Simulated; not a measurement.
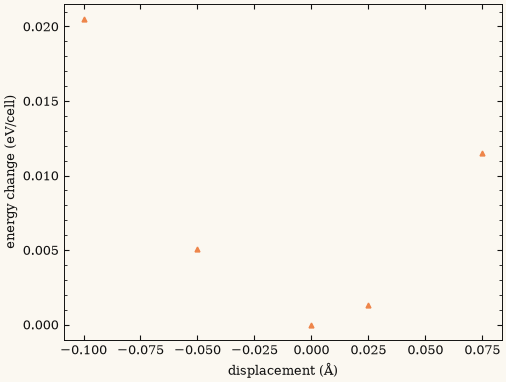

Calculation: all atoms of one element of a crystal moved along a line, all else fixed, by plane-wave density functional theory with PAW datasets, free energies less that of the undisturbed cell; scalar-relativistic. Level: r2SCAN, no spin polarisation.

```
       setting                                        value
   wave cutoff                                       500 eV
        k mesh                                        8×8×8
   occupations                                     Gaussian
smearing width                                      0.05 eV
       k shift                       (0, 0, 0) (mesh steps)
         start                                      relaxed
 moved element                                           Te
     direction  (0.7071, 0.7071, 0) (Cartesian unit vector)
```

Structure:
```yaml
crystal:
  lattice:
    - [0.00000, 3.27790, 3.27790]
    - [3.27790, 0.00000, 3.27790]
    - [3.27790, 3.27790, 0.00000]
  atoms:
    - { symbol: Cd, position: [0.00000, 0.00000, 0.00000] }
    - { symbol: Te, position: [0.75000, 0.75000, 0.75000] }
```

Figure. Energy change against displacement for CdTe, space group F-43m (No. 216).

The energy rises on both sides of the starting structure, which is therefore the lowest of these points. The energy change is 0.0205 eV/cell at displacement −0.100 Å and 0.0115 eV/cell at 0.075 Å; the lowest computed point is at displacement 0.000 Å (0.0000 eV/cell).

Cost: 5 of the runs behind this (r2SCAN single point; inputs of 2 atoms) took 4.5 to 80 s of wall time each (median 75 s), on 1 to 2 threads of Arm Neoverse V2 or Intel Xeon at 2.5 GHz (Skylake/Cascade Lake). Launch command of the longest: `dft run input.yaml --threads 1 --pin off --max-ram 2560MiB --backend cpu --events-out ev --progress --plain --runs-dir out`. The hosts were shared with other jobs. The program was a development build.
